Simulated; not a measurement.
One cell, run at 12 values of the plane-wave cutoff (density cutoff scaled with it).
The run: NiO2 (C2/m, 3 atoms in the cell), by the program, DFT PBE, scalar-relativistic, plane waves, PAW; 12×12×6 k-mesh, Gaussian smearing of 0.02 eV, no spin polarisation.
ΔE is the free energy less its value at the largest setting, 850 eV.
Dashed lines or grey bands mark the tolerance: 1 meV/atom and 0.1 GPa.
On logarithmic panels, open markers lie below the reference value and filled ones above.
The pressure holds the program's Pulay correction for the finite basis; without it, low cutoffs would be much further off.
The atoms sit off their equilibrium sites.
Values: 150 eV, 200 eV, 250 eV, 300 eV, 350 eV, 380 eV, 420 eV, 460 eV, 520 eV, 600 eV, 700 eV and 850 eV.

### How do the results converge (to 1 meV/atom and 0.1 GPa)?

The free energy is within 1 meV/atom of the largest setting's value from 600 eV on. It is off by 45000 meV/atom at 150 eV, 77 meV/atom at 350 eV and 1.2 meV/atom at 520 eV (always above it). The pressure is within 0.1 GPa of the largest setting's value from 350 eV on. It is off by 120 GPa at 150 eV, 8.9 GPa at 250 eV and 1.6 GPa at 300 eV. The smaller bases give higher energies, which fall towards the limit as the basis grows.

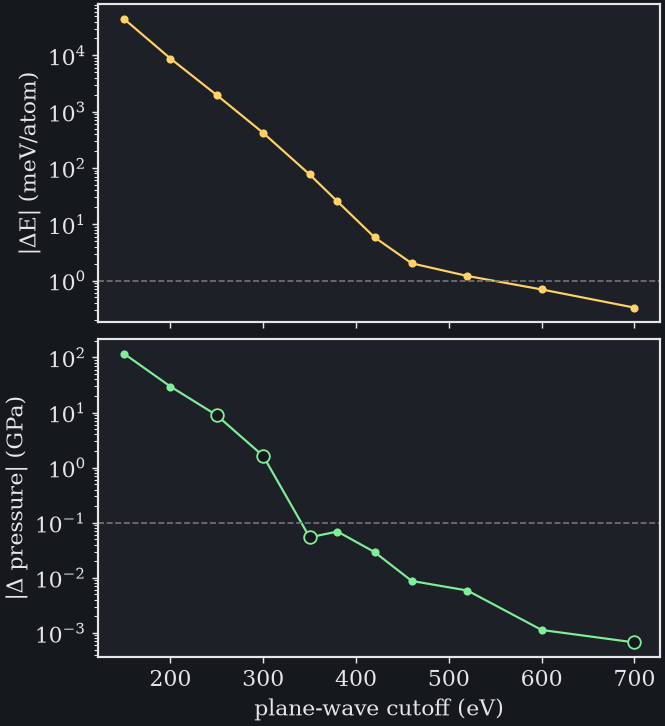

Timing: 12 timed runs behind this (PBE single point; inputs of 3 atoms) needed 8.5 to 45 s of wall time each (median 16 s), on one thread of Arm Neoverse V2 or Intel Xeon at 2.5 GHz (Skylake/Cascade Lake). Launch command: `dft run input.yaml --threads 1 --pin off --max-ram 2560MiB --backend cpu --events-out ev --progress --plain --runs-dir out`. The hosts were shared, and the program was a development build.
